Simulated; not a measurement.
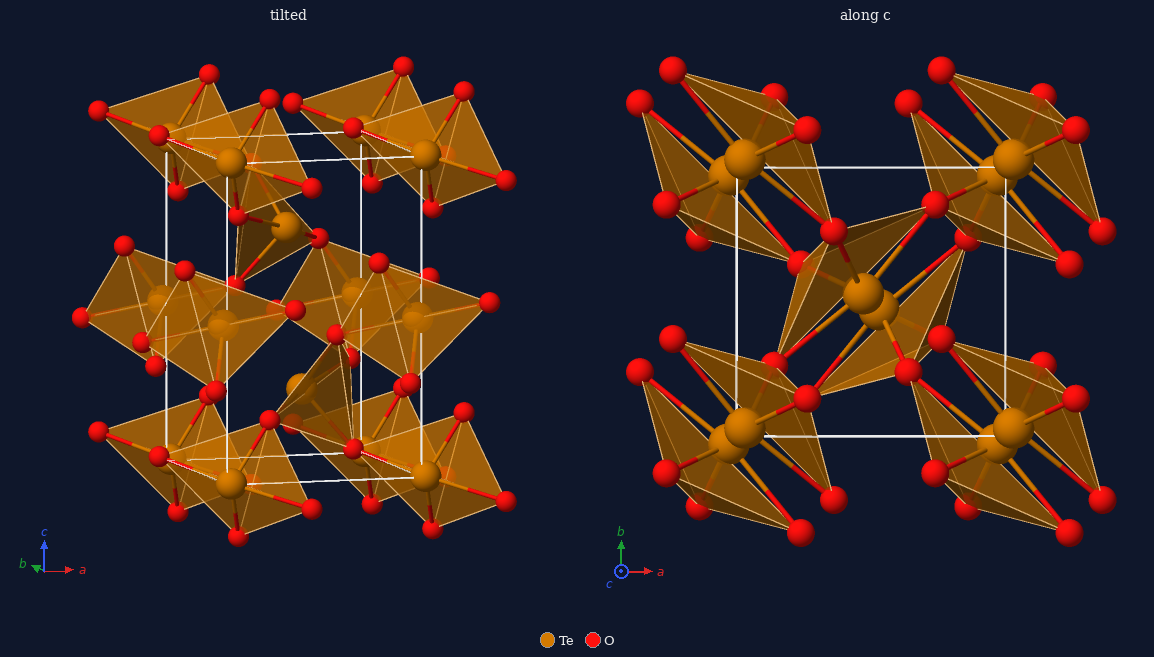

Polyhedral representation of a periodic structure, projected slightly off an axis and along the c axis. The lines enclose the conventional unit cell; boundary atoms appear with their images. A few atoms beyond the faces are included.

TeO2, space group P4_32_12 (No. 96), a = 4.845 Å, b = 4.845 Å, c = 7.704 Å, α = 90.00°, β = 90.00°, γ = 90.00°. Starting structure: a structure listed in the Materials Project. Earlier steps of the study, as a rule a relaxation of our own, may have changed the cell and positions, so they can lie some per cent off the listed ones. It went into a calculation with the program.

This one geometry was computed with an electronic-structure code (DFT, plane waves, PAW) at five levels of theory: PBE with spin-orbit coupling, HSE06, PBE0, PBE and r2SCAN. It was relaxed beforehand with r2SCAN.

Q: Which level gives the highest pressure at this volume, and what does that say about its equilibrium volume?

A: Highest: PBE with spin-orbit coupling (5.6 GPa) and PBE (5.5 GPa), which points to the largest equilibrium volume. Lowest, with the smallest volume: HSE06 (-1.5 GPa) and PBE0 (-1.6 GPa). Levels within 0.5 GPa of each other can't be told apart.

Q: How does the band gap change with the level of theory?

A: PBE with spin-orbit coupling: a gap of 2.96 eV, indirect; PBE: a gap of 3.04 eV, indirect; r2SCAN: a gap of 3.43 eV, indirect; HSE06: a gap of 4.16 eV, indirect; PBE0: a gap of 4.88 eV, indirect.

Q: Collect the results in a table.

A:
| level | cutoff (eV) | k-mesh of the run's cell | gap (eV) | pressure (GPa) |
| --- | --- | --- | --- | --- |
| PBE with spin-orbit coupling | 420 | 6×6×4 | 2.96 | 5.6 |
| HSE06 | 420 | 4×4×2 | 4.16 | -1.5 |
| PBE0 | 420 | 4×4×2 | 4.88 | -1.6 |
| PBE | 420 | 6×6×4 | 3.04 | 5.5 |
| r2SCAN | 500 | 6×6×4 | 3.43 | 0.0 |

Gaps are taken on the k-mesh, the band path or extra points of each run.

Run times: 5 timed runs behind this (inputs of 12 atoms) took 10 to 62 s of wall time each (median 13 s), on one NVIDIA H100 GPU, with 2 threads of AMD EPYC 7R13 (Zen 3). Of these: r2SCAN single point, 10 s; PBE band structure, 12 s; PBE0 single point, 50 s; HSE06 single point, 62 s. The times give a sense of scale, and aren't a controlled comparison. The hosts were shared, and the program was a development build.
